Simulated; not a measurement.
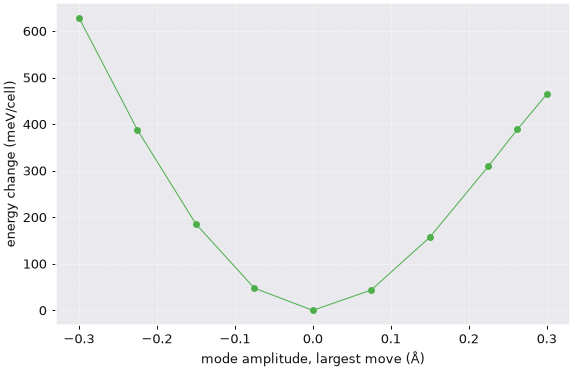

Plotted: energy change against mode amplitude.

Computed with an electronic-structure code: a normal mode of the cell frozen into a crystal at growing amplitude, by plane-wave density functional theory with PAW datasets, free energies less that of the undisturbed cell, pressure positive in compression; scalar-relativistic. Level: r2SCAN, no spin polarisation.

> For which of these solids was it computed?
A. SiGe, P6_3mc (No. 186), 21.3 Å³/atom
B. Ti₃Al₅, P4/mmm (No. 123), 15.8 Å³/atom
C. Rh, P6_3/mmc (No. 194), 13.8 Å³/atom

C, Rh: energy change from 0.0 meV/cell to 629.0 meV/cell. The others give: Ti₃Al₅, energy change from 0.0 meV/cell to 2150.5 meV/cell; SiGe, energy change from 0.0 meV/cell to 400.4 meV/cell.

For SiGe, limits of the calculation: gap closes along the scan on a mesh chosen for the insulator; reference crystal is not relaxed.

Cost: 29 of the runs behind this (r2SCAN single point; inputs of 2 to 8 atoms) took 7.8 to 42 s of wall time each (median 23 s), on 1 to 2 threads of various AMD EPYC and Intel Xeon processors. The hosts were shared, so the times are rough. The program was a development build.
